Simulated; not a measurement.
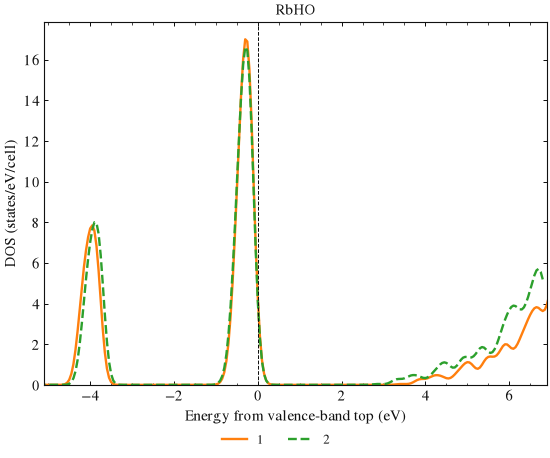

Total densities of states of RbHO, space group P2_1/m (No. 11), 6 atoms in the cell, hydrostatic strain +5.8%, by two methods on the same cell. The curves are built from the levels of the k mesh with Gaussians 0.3 eV wide, which also blur the band edges. Each is counted from its own valence-band top.

> Which curve is which? The methods: PBE, r2SCAN.

1 is r2SCAN; 2 is PBE. r2SCAN gives a gap of 3.43 eV and PBE gives a gap of 2.88 eV.

Settings. r2SCAN: DFT, r2SCAN, plane waves, PAW, no spin polarisation, 6×6×4 k mesh, 500 eV cutoff. PBE: DFT, PBE, plane waves, PAW, no spin polarisation, 6×6×4 k mesh, 420 eV cutoff.

Wall-clock times with 6 atoms in the input: PBE single point, 3.7 s; r2SCAN single point, 9.7 s. They ran on 4 threads of Arm Neoverse V1. This isn't a like-for-like benchmark. The hosts were shared, and the program was a development build.
